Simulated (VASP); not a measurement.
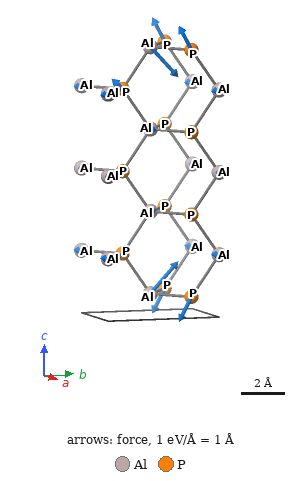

Starting geometry of a slab of composition AlP with the computed forces as blue arrows. Style: ball-and-stick. Shown: the cell of the calculation, outlined in the plane, without the vacuum, slightly off an axis.

The run lets the atoms move in a fixed cell.

Method: Kohn-Sham DFT of a periodic cell, PBEsol, VASP PAW PBE potentials, recommended (VASP).

The input:
```
ALGO = Normal ; DIPOL = 0.5 0.5 0.500
EDIFF = 1E-6 ; EDIFFG = -0.02
ENCUT = 520 ; GGA = PS
IBRION = 2 ; IDIPOL = 3
ISIF = 2 ; ISMEAR = 0
KPAR = 4 ; LASPH = T
LCHARG = F ; LDIPOL = T
LREAL = F ; LWAVE = F
NELM = 80 ; NSW = 80
PREC = Accurate ; SIGMA = 0.03
```

Command:
```bash
cat potpaw_PBE.64/Al/POTCAR potpaw_PBE.64/P/POTCAR > POTCAR
mpirun -np 4 vasp_std > vasp.out
```

> Is this structure relaxed? If not, where do the atoms go?

It isn't relaxed: the largest force vector, on Al atoms, is 2.03 eV/Å. The final displacements follow the starting forces only in part (cosine between the two patterns 0.84). The largest moves relative to the structure's centre, 0.57 Å, are those of Al atoms. By element the largest moves are Al 0.57 Å, P 0.20 Å. The cell stays as it was. Among the contacts that change: Al–P 2.369 → 2.321 Å, Al–P 2.369 → 2.400 Å, Al–P 2.369 → 2.378 Å. Bond angles that change, for instance: Al–P–Al 109.5° → 90.1°, Al–P–Al 109.5° → 94.1°, P–Al–P 109.5° → 123.0°. Over 19 geometry steps the energy falls by 1.406 eV per cell of the calculation. Largest force component: 1.5 eV/Å at the start, 0.011 eV/Å at the end.

The PBEsol relaxation behind this (14 atoms in its input) took 31 min on 4 MPI ranks of Intel Xeon Platinum 8488C (Sapphire Rapids). The host was shared with other jobs.
